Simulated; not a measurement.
# Single-point calculation of AlAgS2

The run: single-point calculation of AlAgS2 (P3m1, 4 atoms in the cell). Method and program: DFT, HSE06, plane waves, PAW, no spin polarisation (unnamed code).

The structure derives from an entry of the Crystallography Open Database. The geometry comes from this level: r2SCAN. Figures and captions count atoms from 1; the log counts them from 0 in places.

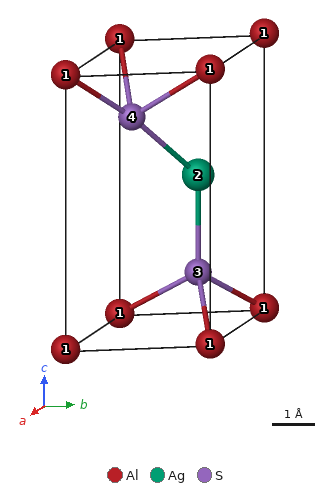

Fig. 1: The input geometry (ball-and-stick view of the cell of the calculation, seen slightly off an axis; atoms are numbered from 1 in the order of the input).

### Input file
```yaml
crystal:
  lattice:
    - [3.5169107943, 0.0, 0.0]
    - [-1.7584553972, 3.0457340907, 0.0]
    - [0.0, 0.0, 6.8525448591]
  atoms:
    - { symbol: Al, position: [0.0, 0.0, 0.0082851689] }
    - { symbol: Ag, position: [0.3333333333, 0.6666666667, 0.5430923104] }
    - { symbol: S, position: [0.3333333333, 0.6666666667, 0.1892246905] }
    - { symbol: S, position: [0.6666666667, 0.3333333333, 0.8043978301] }
kpoints:
  mp_grid: { grid: [6, 6, 2] }
  band_path:
    path:
      - [0.0, 0.0, 0.0]
      - [0.5, 0.0, 0.0]
      - [0.3333333333, 0.3333333333, 0.0]
      - [0.0, 0.0, 0.5]
      - [0.5, 0.0, 0.5]
      - [0.3333333333, 0.3333333333, 0.5]
      - [0.0, 0.145833, -0.072917]
    npoints: 1
hamiltonian:
  xc: hse06
scf:
  occupations: { method: fixed }
  n_extra_bands: 5
output:
  forces: true
  stress: true
  eigenvalues: true
```

Run on 4 threads of Arm Neoverse V2, 24 GiB of memory available, shared host.

Run as:
```bash
dft run input.yaml --threads 4 --pin off --max-ram 5529MiB --backend cpu --events-out ev --progress --plain --runs-dir out
```

### Output
```
Warning: output.stress: scf.convergence.dr2_threshold = 1e-7 eV (the SCF's general default) is looser than the 4e-10 eV advised for a printed stress (1e-10 eV for each atom of the cell: 4). What an SCF threshold leaves in a stress goes as its square root, and in the free energy as the threshold itself, and one threshold admits the most on a small cell: of the crystals measured, under no hybrid functional and no lock of the moments, on runs that ended without the residual-converged pass, on stresses that held no estimate of that error, the worst erred by over 100 MPa in a component at 1e-7 eV an atom and by under 5 at 1e-10. Set scf.convergence.dr2_threshold to 4e-10 eV or tighter. The threshold is an SCF's pass mark: one that does not reach it within its budget of iterations ends unconverged, or closes short of it on a stop that the run arms, and scf.convergence.dr2_threshold's page says what that costs each kind of run
Warning: output.stress: scf.exx.energy_threshold = 1e-6 eV is looser than the 4e-8 eV advised for a stress under a hybrid functional (1e-8 eV for each atom of the cell: 4). Every SCF of the exchange loop can meet its threshold on dr2 while the loop round them stops early: no threshold on dr2 bounds what that leaves in the stress. Set scf.exx.energy_threshold to 4e-8 eV or tighter. The threshold is the loop's pass mark: a loop that does not reach it within its budget of cycles ends unconverged, and scf.exx.energy_threshold's page has the law
scf.n_extra_bands = 5 over 17 filled bands (N_el = 34.0): the run solves 22 bands
Engine: dft, aarch64-unknown-linux-gnu
Pseudopotentials: kind: paw
Pseudopotential: Al, paw, valence charge 3, recommended cutoff 420 eV (normal), Al.paw
Pseudopotential: Ag, paw, valence charge 19, recommended cutoff 420 eV (normal), Ag.paw
Pseudopotential: S, paw, valence charge 6, recommended cutoff 420 eV (normal), S.paw
Functional definition: HSE06
  parameter a = 0.25
  parameter omega = 0.11/bohr
  exchange = pbe_x - a*pbe_x_sr(omega) + a*exact_x_sr(omega)
  correlation = pbe_c
davidson cushion auto → on  (no smearing: the cushion is to keep the highest requested band from converging to the state above it; pin scf.eigensolver.cushion to override)
Crystal: 4 atoms, lattice volume = 73.402 Å³
Basis set: ecut = 420 eV, 1421 PW (Γ), exchange–correlation on 48×48×96 points (8 copies of the dense FFT grid, shifted against one another)
Bands: 22, of which v1, the nominal top of the filled ones, is band 17 counted from 1 (16 counted from 0)
Symmetry: 6 space group operations
Space group: P3m1 (ITA 156), of the structure as read, at distance tolerance 4.2e-5 Å
k-points: 14 of 72 (time reversal used)
Non-local potential: Al, projectors of the file, l = 0: 2, l = 1: 2, l = 2: 1
Non-local potential: Ag, projectors of the file, l = 0: 3, l = 1: 2, l = 2: 2, l = 3: 1
Non-local potential: S, projectors of the file, l = 0: 2, l = 1: 2, l = 2: 2
PAW form: soft (Blöchl's): semilocal exchange-correlation on the pseudo side does not see the compensation charge
PAW frozen core: Al, regenerated for the run's functional, and the local potential with it (the file was generated under x = pbe(κ = 0.804, μ = 0.2195149727645171), c = pbe(β = 0.06672455060314922))
PAW frozen core: Ag, regenerated for the run's functional, and the local potential with it (the file was generated under x = pbe(κ = 0.804, μ = 0.2195149727645171), c = pbe(β = 0.06672455060314922))
PAW frozen core: S, regenerated for the run's functional, and the local potential with it (the file was generated under x = pbe(κ = 0.804, μ = 0.2195149727645171), c = pbe(β = 0.06672455060314922))
PAW one-centre angular grid: Al, 110 points (default); XC on 64 Gauss nodes
PAW one-centre angular grid: Ag, 590 points (default); XC on 96 Gauss nodes
PAW one-centre angular grid: S, 110 points (default); XC on 64 Gauss nodes
Initial density: superposition of atomic densities (neutral atoms: chi_scale 0, normalization atom), corrected by the library's trained network
Initial wavefunctions: pseudopotential atomic-orbital guess
Functional: x = pbe(κ = 0.804, μ = 0.2195149727645171), c = pbe(β = 0.06672455060314922), warm-up for x = pbe(κ = 0.804, μ = 0.2195149727645171) + 0.25 (exact − pbe) at short range (hse, ω = 0.20786987370883472 Å⁻¹), c = pbe(β = 0.06672455060314922); HSE06 as pw.x's `hse` composes it (authors' and Libxc's form: `xc: wpbeh`)
SCF iter   1: F=—  HF=-9934.951824 eV  |F-HF|=—  |Δ(HF+E_count)|=         —  Δρ=1.83e-3  dr2=2.00e-3  ethr=1.77e-3  ⟨swp⟩=8.4  Hψ=1492  notcnv=0
preconditioner: auto → none  [insulator: Δε(μ)=1.773 eV  Ē_g=9.691 eV  n_scr=22 (ndim 8)  ℏωp=22.1 eV  f_vac=0.001]
SCF iter   2: F=-9934.951676 eV  HF=-9934.951655 eV  |F-HF|=2.08e-5  |Δ(HF+E_count)|=   1.69e-4  Δρ=7.34e-4  dr2=3.05e-4  ethr=5.88e-6  ⟨swp⟩=4.9  Hψ=1087  notcnv=0  defer=1
SCF 1 stopped early in 2 iterations: F = -9934.951676 eV  dr2 = 3.05e-4
  greatest PAW one-centre occupation: 1.000 electrons in one spin orbital (limit 2), on the Ag atom at site 1 (counted from 0), in its partial waves of l = 0
Initial density: handed on by an earlier stage of this run
Initial wavefunctions: those handed on with the density
Functional: x = pbe(κ = 0.804, μ = 0.2195149727645171) + 0.25 (exact − pbe) at short range (hse, ω = 0.20786987370883472 Å⁻¹), c = pbe(β = 0.06672455060314922); HSE06 as pw.x's `hse` composes it (authors' and Libxc's form: `xc: wpbeh`)
Exchange kernel: α = 0.2500, screened, ω = 0.2079 Å⁻¹, Wigner–Seitz truncation, v(0) = 1034.5523 eV·Å³, q-mesh 6×6×2, nearest image of the exchange supercell L = 13.71 Å, pair-density grid 18×18×30, without the augmentation charges, whose exchange is taken in its separable form by FFT convolution over the k-point mesh (sized by the pseudopotential files, 24×24×48 at the most), smooth part of the exact exchange by density-matrix convolution
Frozen-core exchange: fock
SCF iter   1: F=—  HF=-9940.017966 eV  |F-HF|=—  |Δ(HF+E_count)|=         —  Δρ=8.72e-3  dr2=6.77e-2  ethr=8.97e-6  ⟨swp⟩=6.3  Hψ=1393  notcnv=0
preconditioner: auto → none  [insulator: Δε(μ)=2.806 eV  Ē_g=11.486 eV  n_scr=22 (ndim 8)  ℏωp=22.1 eV  f_vac=0.001]
SCF iter   2: F=—  HF=-9940.002792 eV  |F-HF|=—  |Δ(HF+E_count)|=   1.52e-2  Δρ=4.49e-3  dr2=2.21e-2  ethr=8.97e-6  ⟨swp⟩=4.1  Hψ=1199  notcnv=0
SCF iter   3: F=—  HF=-9939.998334 eV  |F-HF|=—  |Δ(HF+E_count)|=   4.46e-3  Δρ=1.48e-3  dr2=2.94e-3  ethr=8.97e-6  ⟨swp⟩=4.0  Hψ=1009  notcnv=0
SCF iter   4: F=—  HF=-9940.009130 eV  |F-HF|=—  |Δ(HF+E_count)|=   1.08e-2  Δρ=1.39e-3  dr2=1.55e-3  ethr=4.73e-6  ⟨swp⟩=3.6  Hψ=950  notcnv=0
iter 5 solved again at ethr=2.12e-7 eV; its pass at ethr=4.39e-6 eV (dr2=7.21e-5 eV) is discarded
SCF iter   5: F=—  HF=-9940.008671 eV  |F-HF|=—  |Δ(HF+E_count)|=   4.58e-4  Δρ=2.86e-4  dr2=1.03e-4  ethr=2.12e-7  ⟨swp⟩=3.1  Hψ=1492  notcnv=0
SCF iter   6: F=—  HF=-9940.008854 eV  |F-HF|=—  |Δ(HF+E_count)|=   1.83e-4  Δρ=1.78e-4  dr2=4.61e-5  ethr=2.10e-7  ⟨swp⟩=3.7  Hψ=862  notcnv=0
SCF iter   7: F=-9940.008843 eV  HF=-9940.008843 eV  |F-HF|=9.57e-8  |Δ(HF+E_count)|=   1.17e-5  Δρ=4.30e-5  dr2=1.68e-6  ethr=1.27e-7  ⟨swp⟩=3.0  Hψ=772  notcnv=0
SCF 2 stopped early in 7 iterations: F = -9940.008843 eV  dr2 = 1.68e-6
  Residual-converged pass: ⟨swp⟩=4.0  Hψ=983  notcnv=0  max |occ|·‖R‖ = 6.5e-6 eV (tolerance 6.7e-6 eV)  dr2=1.72e-6  dr2_onsite=1.53e-7  max |Δocc| = 0.0e0
  greatest PAW one-centre occupation: 1.001 electrons in one spin orbital (limit 2), on the Ag atom at site 1 (counted from 0), in its partial waves of l = 0
hybrid outer 1: dexx = +1.266e-2 eV, tail = 2.14e-5 eV
Exchange kernel: α = 0.2500, screened, ω = 0.2079 Å⁻¹, Wigner–Seitz truncation, v(0) = 1034.5523 eV·Å³, q-mesh 6×6×2, nearest image of the exchange supercell L = 13.71 Å, pair-density grid 18×18×30, without the augmentation charges, whose exchange is taken in its separable form by FFT convolution over the k-point mesh (sized by the pseudopotential files, 24×24×48 at the most), smooth part of the exact exchange by density-matrix convolution
Frozen-core exchange: fock
SCF iter   1: F=—  HF=-9940.008893 eV  |F-HF|=—  |Δ(HF+E_count)|=         —  Δρ=4.32e-5  dr2=1.15e-6  ethr=3.14e-7  ⟨swp⟩=3.3  Hψ=764  notcnv=0
preconditioner: auto → none  [insulator: Δε(μ)=2.870 eV  Ē_g=11.400 eV  n_scr=22 (ndim 8)  ℏωp=22.1 eV  f_vac=0.001]
SCF iter   2: F=—  HF=-9940.008893 eV  |F-HF|=—  |Δ(HF+E_count)|=   2.29e-7  Δρ=1.62e-5  dr2=8.02e-8  ethr=2.87e-9  ⟨swp⟩=3.8  Hψ=879  notcnv=0  defer=1
SCF iter   3: F=—  HF=-9940.008893 eV  |F-HF|=—  |Δ(HF+E_count)|=   9.31e-8  Δρ=3.23e-6  dr2=1.46e-8  ethr=2.03e-10  ⟨swp⟩=4.4  Hψ=924  notcnv=0  defer=4
SCF iter   4: F=—  HF=-9940.008893 eV  |F-HF|=—  |Δ(HF+E_count)|=   1.96e-9  Δρ=1.30e-6  dr2=4.97e-9  ethr=3.84e-11  ⟨swp⟩=4.0  Hψ=904  notcnv=0
SCF iter   5: F=-9940.008893 eV  HF=-9940.008893 eV  |F-HF|=2.18e-11  |Δ(HF+E_count)|=   1.01e-9  Δρ=3.20e-7  dr2=1.89e-10  ethr=1.01e-11  ⟨swp⟩=3.6  Hψ=783  notcnv=0
SCF 3 converged in 5 iterations: F = -9940.008893 eV  dr2 = 1.89e-10
  Residual-converged pass: ⟨swp⟩=3.0  Hψ=741  notcnv=0  max |occ|·‖R‖ = 6.2e-7 eV (tolerance 6.3e-7 eV)  dr2=1.80e-10  dr2_onsite=5.78e-12  max |Δocc| = 0.0e0
```

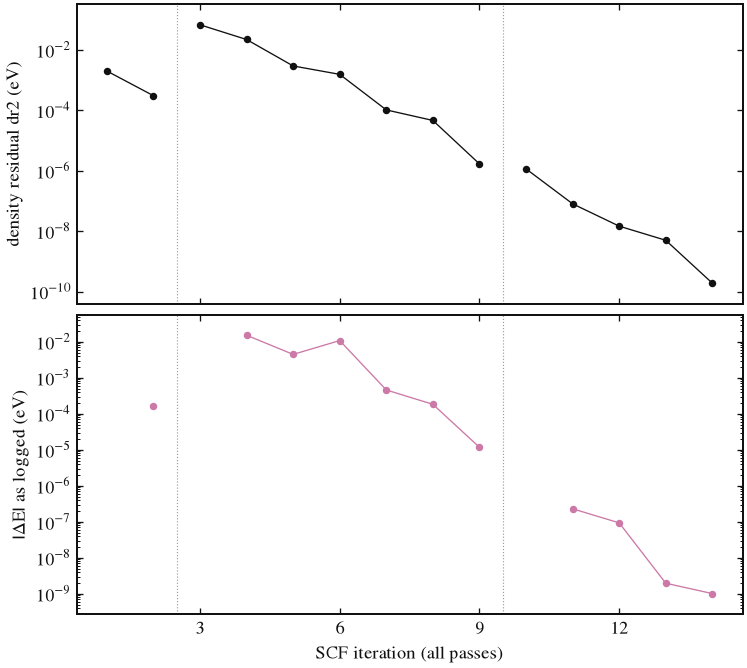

Fig. 2: Convergence of the self-consistent field: density residual dr2 and size of the energy change against the SCF iteration. The run starts with a semilocal functional; after that each stretch between dotted lines is one SCF of the hybrid functional between two exact rebuilds of the exchange operator by the outer loop. Early passes are stopped at a loose threshold. The passes take 2, 7 and 5 iterations.

```
hybrid outer 2: dexx = +2.437e-7 eV, tail = 1.44e-8 eV, Δε = 1.85e-3 eV (about 5.24e-5 eV left of the loop's levels), ΔF = 5.10e-3 eV/Å (tail 7.03e-4)
NSCF: frozen V_eff on 7 k-points
hybrid SCF converged: 2 outer / 12 inner (+2 warm-up), last move |dexx| = 2.44e-7 eV, tail = 1.44e-8 eV
Stability not checked: this state was not tested for a lower state beside it, because the functional holds exact exchange (a hybrid, or Hartree-Fock), whose exchange loop this test does not read (fock_operator; see scf.lower_state_search)
Free energy (F): -9940.008893 eV
Frozen-core exchange: fock
Harris-Foulkes:  -9940.008893 eV  (|F-HF|=2.18e-11)
Internal energy: -9940.008893 eV  (E = F + TS)
E sigma→0 (E₀):  -9940.008893 eV
Fermi energy:    7.539354 eV
--- Per-component energies (eV) ---
  E_band       = -404.033836
  E_kinetic    = 769.980761
  E_local      = -3941.191921  (includes V_loc(G=0)·N_el)
  E_nonlocal   = 148.756305
  E_hartree    = 1779.585604
  E_xc         = -336.894830
  E_vxc        = -351.450409  (∫ρ·V_xc dr)
  E_exx        = -106.877256  (= α·E_x^exact, valence–valence)
  E_paw        = -5553.478180  (= ΣΔE_a)
  E_vpaw       = -375.546162  (= ΣTr[D̂ρ^β])
  E_aug_tail   = 0.000321  (compensation charges beyond the density's cutoff)
  E_ewald      = -2699.079306
  E_core_change = -0.810391  (= ΣΔE_core)
  E_smearing   = -0.000000  (= −TS)
  E_closure    = -0.000001  (closes the sum)
  Σ components = -9940.008893   (vs F -9940.008893, Δ=0.00e0)
--- Forces (eV/Å), atoms counted from 1 ---
  atom   1  Al     0.00000000    -0.00000000    -0.02534369
  atom   2  Ag     0.00000000     0.00000000     0.02486037
  atom   3  S      0.00000000     0.00000000    -0.11431015
  atom   4  S      0.00000000    -0.00000000     0.11490370
  max |Σ_I F_I| component: 1.10e-4 eV/Å
--- Stress (GPa, compression-positive) ---
        0.116107       0.000000       0.000000
       -0.000000       0.116107      -0.000000
        0.000000       0.000000      -0.092100
  P = ⅓ Tr σ = 0.0467 GPa (0.467 kbar)
--- Band table (eV; the first three rows and the last of 14) ---
  k-point 0: bands = ["-87.4168", "-49.6452", "-49.6017", "-49.6017", "-7.7605", "-5.9115", "1.1822", "2.9563", "3.5201", "3.5201", "3.8831", "3.8831", "6.6546", "6.6546", "6.7242", "7.4698", "7.4698", "10.4097", "13.3511", "14.1510", "15.1310", "15.1310"]
  k-point 1: bands = ["-87.4168", "-49.6451", "-49.6017", "-49.6017", "-7.6586", "-6.1172", "1.6410", "3.5113", "3.5113", "3.8681", "3.8681", "4.0709", "4.2407", "6.9121", "6.9121", "7.2447", "7.2447", "12.6431", "13.2075", "13.2560", "14.8543", "14.8543"]
  k-point 2: bands = ["-87.4167", "-49.6450", "-49.6047", "-49.6025", "-7.4382", "-5.7274", "1.4374", "3.0310", "3.4256", "3.5653", "3.7358", "3.9108", "4.8026", "6.0481", "6.1328", "7.1598", "7.5394", "11.2488", "13.3533", "14.7940", "15.6229", "15.7653"]
  k-point 13: bands = ["-87.4162", "-49.6443", "-49.6106", "-49.6105", "-5.4379", "-5.4205", "1.0410", "1.7957", "2.4482", "3.3222", "3.4441", "3.8851", "4.1932", "4.5177", "4.6145", "6.2783", "7.1854", "12.5483", "13.0636", "13.6148", "14.1330", "17.1384"]
```

### File bands.tsv
```
# k_distance	band_0	band_1	band_2	band_3	band_4	band_5	band_6	band_7	band_8	band_9	band_10	band_11	band_12	band_13	band_14	band_15	band_16	band_17	band_18	band_19	band_20	band_21
# fermi_ev = 7.539354
# lock_threshold_ev = 1e-6
# [0, 0, 0] at k_distance = 0.000000
# [0.5, 0, 0] at k_distance = 1.031473
# [0.3333333333, 0.3333333333, 0] at k_distance = 1.626994
# [0, 0, 0.5] at k_distance = 2.903225
# [0.5, 0, 0.5] at k_distance = 3.934698
# [0.3333333333, 0.3333333333, 0.5] at k_distance = 4.530219
# [0, 0.145833, -0.072917] at k_distance = 5.609301
# levels_relative_to = fermi_ev
# free_energy_ev = -9940.008893
# largest_residual_norms_ev = 6.056e-4 8.075e-5 1.006e-4 1.010e-4 2.565e-4 2.507e-4 1.095e-3 2.346e-3 2.377e-3 2.220e-3 2.312e-3 2.013e-3 1.846e-3 1.814e-3 1.524e-3 1.244e-3 1.314e-3 1.030e-3 8.423e-4 1.192e-3 1.082e-3 1.131e-3
0.000000	-94.956184	-57.184596	-57.141011	-57.141011	-15.299809	-13.450901	-6.357130	-4.583045	-4.019265	-4.019265	-3.656209	-3.656209	-0.884743	-0.884743	-0.815118	-0.069601	-0.069601	2.870394	5.811720	6.611668	7.591620	7.591620
1.031473	-94.955627	-57.183850	-57.153267	-57.144538	-13.436148	-12.906292	-6.651916	-5.790818	-4.696876	-4.364081	-4.125124	-3.188817	-3.174274	-2.589457	-2.062764	-1.225603	-0.301724	3.023715	5.241470	6.043723	7.950555	8.331047
1.626994	-94.955553	-57.183750	-57.149919	-57.149874	-12.994893	-12.958874	-6.320237	-5.317444	-4.962600	-4.728409	-4.425698	-3.887033	-3.615568	-2.868703	-2.166665	-1.135957	-1.116183	3.712131	6.747129	7.778376	8.376451	8.840643
2.903225	-94.956168	-57.184455	-57.141028	-57.141028	-15.197927	-13.656514	-5.898324	-4.028033	-4.028033	-3.671222	-3.671222	-3.468472	-3.298655	-0.627300	-0.627300	-0.294607	-0.294607	5.103787	5.668132	5.716686	7.314967	7.314967
3.934698	-94.955620	-57.183773	-57.153312	-57.144571	-13.378841	-12.958198	-6.918066	-5.753952	-4.568802	-4.270099	-4.232859	-3.334034	-3.166634	-1.971690	-1.767759	-0.958211	-0.950648	3.148679	4.404677	5.520632	6.806991	9.150125
4.530219	-94.955549	-57.183693	-57.149981	-57.149897	-12.977249	-12.959891	-6.498384	-5.743666	-5.091158	-4.217175	-4.095254	-3.654267	-3.346191	-3.021620	-2.924888	-1.261094	-0.353950	5.008901	5.524277	6.075453	6.593619	9.599079
5.609301	-94.956075	-57.184441	-57.143403	-57.141699	-15.046798	-13.316736	-6.133175	-4.492054	-4.111103	-3.975758	-3.769597	-3.643490	-2.438574	-1.390361	-1.201359	-0.467199	0.017923	3.630651	5.998463	7.030067	8.032006	8.270298
```

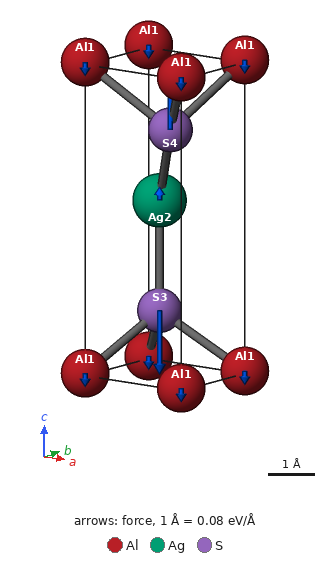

Fig. 3: Forces on the atoms as blue arrows (ball-and-stick view of the cell of the calculation, seen slightly off an axis; atoms are numbered from 1 in the order of the input). The largest act on S3, S4 (0.11 eV/Å). The geometry is not a stationary point of this energy.

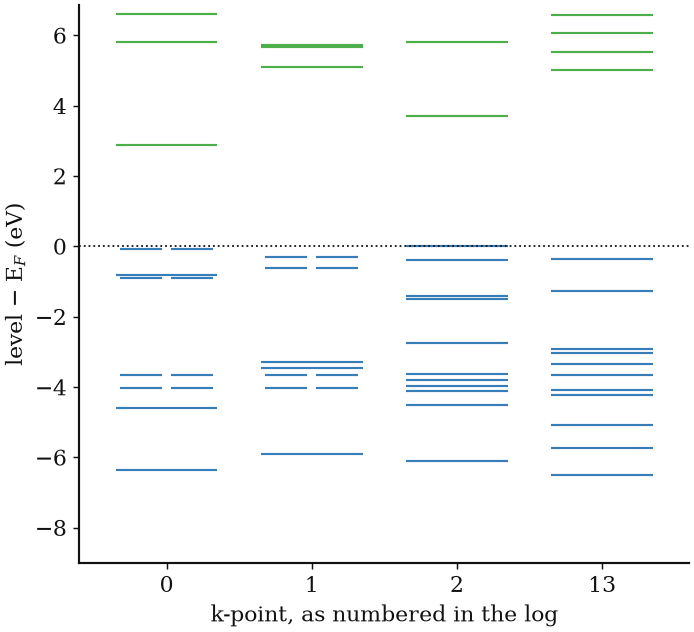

Fig. 4: Kohn–Sham levels near the Fermi level (dotted) at the few k-points that the log prints; levels within 0.02 eV of each other stand side by side. Among these points the highest filled and lowest empty levels are 2.87 eV apart, which is the gap on the mesh.

### Key numbers

- outcome: converged
- space group (tolerance 0.01 Å): P3m1 (156)
- electrons treated: 34
- free energy: −9940.0089 eV
- Fermi energy: 7.539 eV
- gap on the k-point mesh: 2.87 eV
- pressure: 0.05 GPa
- largest force (length of the vector): 0.115 eV/Å
- wall time: 24 s (CPU time 83 s)
- peak memory: 1.2 GiB

### Remarks

The program warns: the exchange loop's threshold is looser than advised for the stress; the SCF threshold is looser than advised for the printed stress.
